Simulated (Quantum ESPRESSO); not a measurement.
**Energy of Os along an even scaling of the cell**

System: Os (Fm-3m, 1 atom in the cell).
Method: Kohn-Sham DFT of a periodic cell, PBE, SSSP 1.3 efficiency PBE, no spin polarisation (Quantum ESPRESSO 7.5).

The 7 runs differ only in the geometry, by an even scaling of the cell at fixed fractional positions. The structure derives from an entry of the Crystallography Open Database.

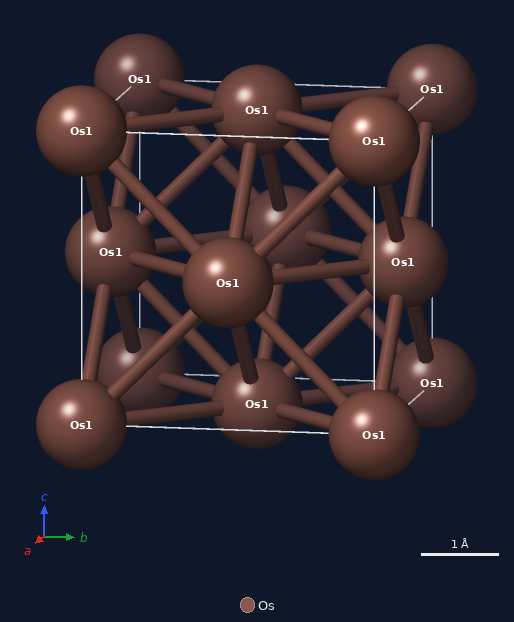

Figure 1. The structure of run 4 (ball-and-stick view of the cell 4 times as large as that of the calculation, set on its symmetry axes, seen slightly off an axis; atoms are numbered from 1 in the order of the input).

## Input of run 4
```
&CONTROL
  calculation = 'scf'
  prefix = 'pwscf'
  outdir = './tmp'
  pseudo_dir = './pseudo'
  tprnfor = .true.
  tstress = .true.
  disk_io = 'low'
/
&SYSTEM
  ibrav = 0
  nat = 1
  ntyp = 1
  ecutwfc = 55
  ecutrho = 440
  nbnd = 14
  occupations = 'smearing'
  smearing = 'fd'
  degauss = 0.00367493
/
&ELECTRONS
  conv_thr = 2d-10
  electron_maxstep = 120
  mixing_beta = 0.5
/
ATOMIC_SPECIES
Os   190.2300 Os_pbe_v1.2.uspp.F.UPF
CELL_PARAMETERS angstrom
   0.0000000000    1.9450000000    1.9450000000
   1.9450000000    0.0000000000    1.9450000000
   1.9450000000    1.9450000000    0.0000000000
ATOMIC_POSITIONS crystal
Os     0.0000000000    0.0000000000    0.0000000000
K_POINTS automatic
12 12 12 0 0 0
```

## File pp_density.in of run 4
```
&INPUTPP
  prefix = 'pwscf'
  outdir = './tmp'
  filplot = 'density.dat'
  plot_num = 0
/
&PLOT
  nfile = 1
  filepp(1) = 'density.dat'
  iflag = 3
  output_format = 6
  fileout = 'density.cube'
/
```

## File pp_potential.in of run 4
```
&INPUTPP
  prefix = 'pwscf'
  outdir = './tmp'
  filplot = 'potential.dat'
  plot_num = 11
/
&PLOT
  nfile = 1
  filepp(1) = 'potential.dat'
  iflag = 3
  output_format = 6
  fileout = 'potential.cube'
/
```

Command:
```bash
OMP_NUM_THREADS=1 pw.x -in pw.in > pw.out
OMP_NUM_THREADS=1 pp.x -in pp_density.in > pp_density.out
OMP_NUM_THREADS=1 pp.x -in pp_potential.in > pp_potential.out
```

Run 6 has the same physical settings and fractional positions; its lattice vectors (Å) are:
```
   0.000000    1.970595    1.970595
   1.970595    0.000000    1.970595
   1.970595    1.970595    0.000000
```

## Results, with one run withheld

```tsv
run	volume per atom (Å³)	free energy per atom, from the lowest run given (meV)	pressure (GPa)
1	13.833	19.60	14.12
2	14.127	1.82	4.92
3	14.422	0.00	−3.24
4	14.716	12.31	−10.48
5	15.010	37.17	−16.89
6	15.305	?	?
7	15.599	118.96	−27.60
```

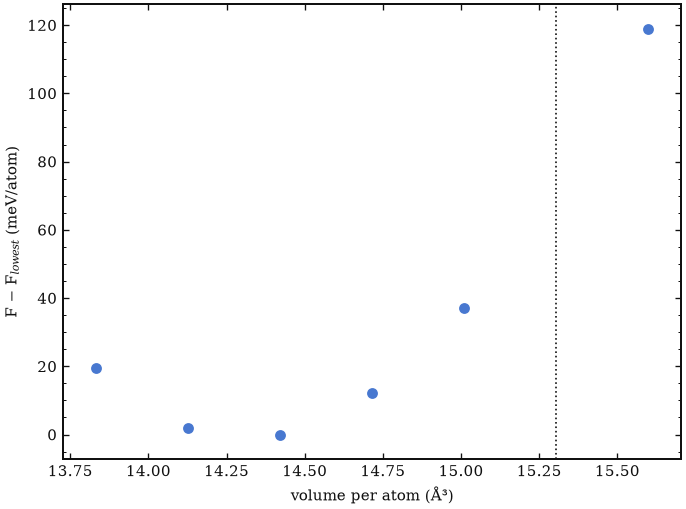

Figure 2. Free energy per atom of the runs given; the dotted line marks run 6.

Fit the runs given and predict run 6.

A cubic polynomial in V^(−2/3) (the Birch–Murnaghan form), fitted to the 6 runs given, misses them by at most 0.01 meV per atom. With x = V^(−2/3) − 0.16741 Å⁻², it reads F = 5.8419 − 6117.5 x + 1.3431e+06 x² + 3.6322e+06 x³ (meV per atom). At run 6 it gives 73.21 meV per atom, and the run itself gives 73.14. The slope of the fit gives a pressure −dF/dV of −22.37 GPa there, and the run prints −22.58 GPa. The two needn't agree exactly: the fit is approximate, and the printed stress carries an error of its own. The fit has its minimum at 14.309 Å³ per atom, where V d²F/dV² gives 392 GPa: the bulk modulus at this level, since symmetry fixes the shape and the positions.

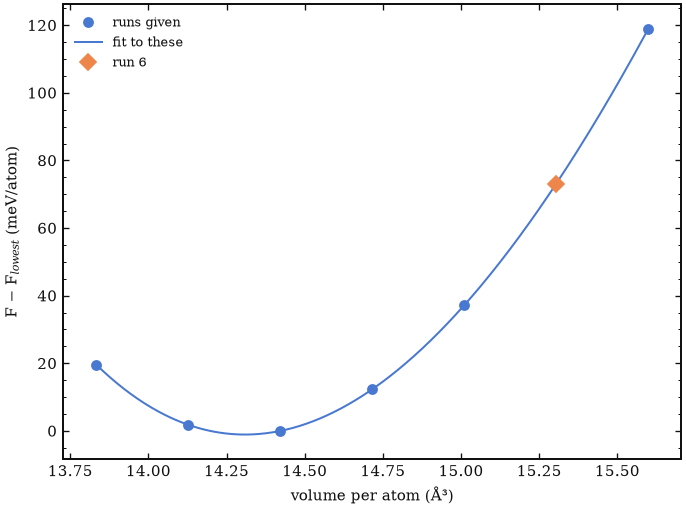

Figure 3. The fit and the withheld run.

## Some lines of the output (run 6)
```
[...]
     unit-cell volume          =     103.2806 (a.u.)^3
     number of k points=    72  Fermi-Dirac smearing, width (Ry)=  0.0037
     total energy              =    -198.52168213 Ry
     total energy              =    -198.56573012 Ry
     total energy              =    -198.56599283 Ry
     total energy              =    -198.56600080 Ry
     total energy              =    -198.56600218 Ry
     total energy              =    -198.56600225 Ry
     the Fermi energy is    23.6495 ev
!    total energy              =    -198.56600226 Ry
     The total energy is F=E-TS. E is the sum of the following terms:
     Computing stress (Cartesian axis) and pressure
          total   stress  (Ry/bohr**3)                   (kbar)     P=     -225.76
```

Notes on the run: negative rho. Spin–orbit coupling is left out, which matters for Os.

Run times: 7 timed runs behind this (PBE single point) took 12 to 14 s of wall time each (median 13 s), on one thread of Arm Neoverse V1. The hosts were shared with other jobs.
